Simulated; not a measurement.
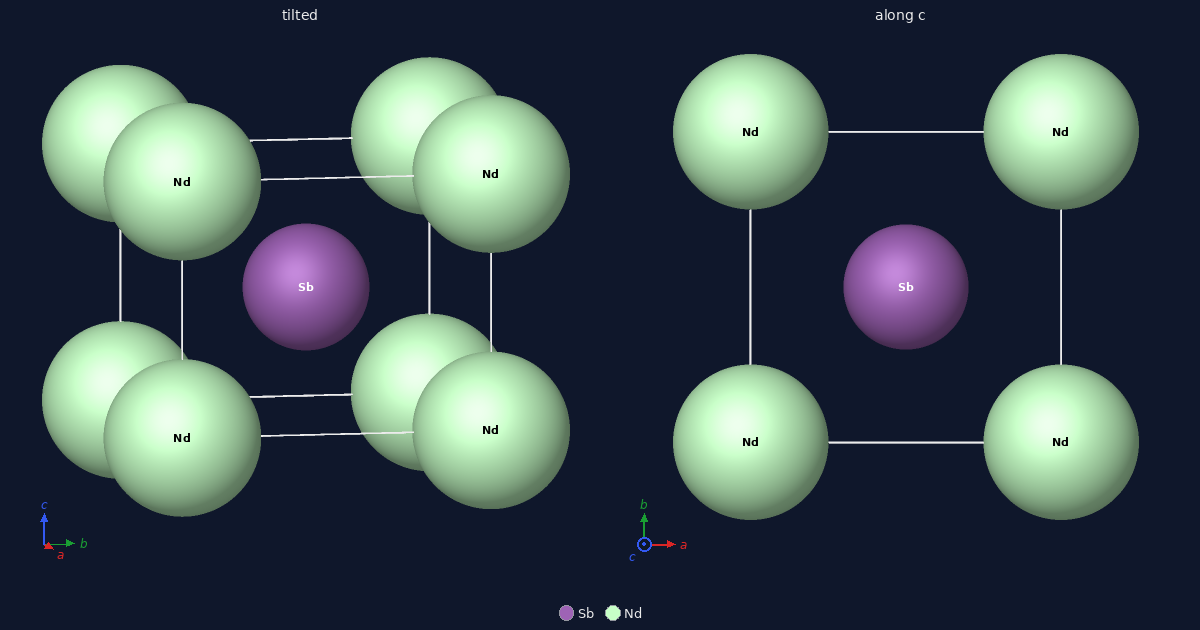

A spheres-only rendering, viewed slightly off an axis and along the c axis. One conventional unit cell is framed, with atoms on its boundary repeated.

Q: Work out the formula from the picture.

A: NdSb. The cell holds 1 Nd, 1 Sb, counting shared atoms by their share.

Q: Which of the Bravais lattices applies?

A: Primitive tetragonal.

Q: State the space group and its number.

A: P4/mmm (No. 123), with Sb on 1d and Nd on 1a.

Its origin is a structure as deposited in the Crystallography Open Database. Earlier steps of the study may have refined or changed the cell and positions. It was set up as input for a calculation with the program.

The run behind this (2 atoms in its input) lasted 21 s of wall time on 2 threads of AMD EPYC 9R14 (Zen 4), with a peak memory of 0.47 GiB. The host was shared with other jobs. The program was a development build.
